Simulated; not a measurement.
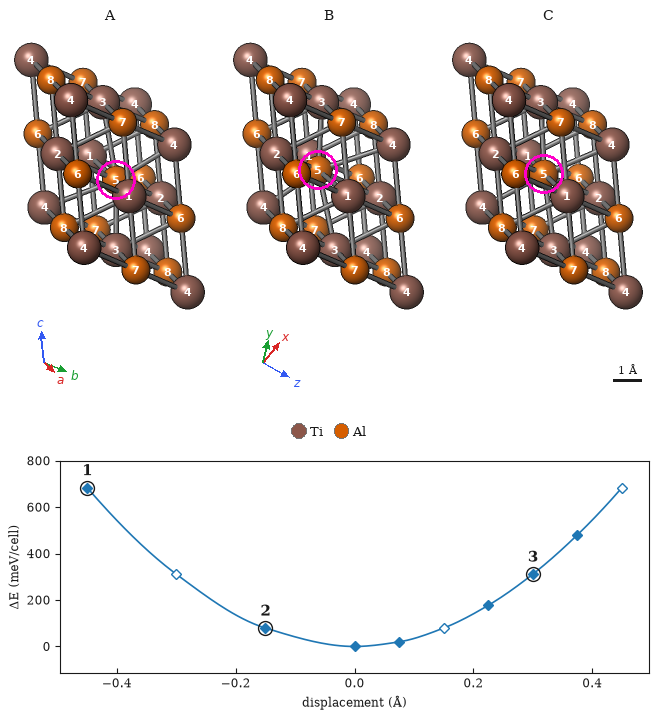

Energy scan for a crystal of TiAl (Pm-3m), in which Al5 (one in each cell of 8 atoms) is moved along Cartesian [0 0 1], all else fixed. The frames are shuffled; the numbered points of the plot belong to them. Hollow markers are points alike by symmetry, not computed again. Style: ball-and-stick. Shown: the cell of the calculation, slightly off an axis. The ringed atoms are those of the scanned coordinate.

Method: DFT PBEsol, scalar-relativistic, plane waves, PAW. (plane-wave cutoff 420 eV; k-point mesh 14 × 14 × 14; occupations gaussian; smearing width 0.15 eV; no spin polarisation). Energies (free energies at the smearing named) are counted from the relaxed crystal.

Which frame belongs to which numbered point?

Answer. Point 1 is frame B (the displacement −0.45 Å, 684 meV/cell); 2 is frame C (the displacement −0.15 Å, 79 meV/cell); 3 is frame A (the displacement 0.30 Å, 312 meV/cell). Of the computed points the lowest is at the displacement 0.00 Å, 0 meV/cell. The curvature at zero is about 7.1 eV/Å². The well is symmetric. At the highest point the shortest interatomic distance is 2.50 Å, against 2.73 Å in the reference. The distortion takes the space group from Pm-3m to I4mm.

Cost: 7 of the runs behind this (PBEsol single point; inputs of 8 atoms) took 10 to 40 s of wall time each (median 38 s), on one thread of AMD EPYC 9R45 (Zen 5). Launch command: `dft run input.yaml --threads 1 --pin off --max-ram 2560MiB --backend cpu --events-out ev --progress --plain --runs-dir out`. The hosts were shared, so the times are rough. The program was a development build.
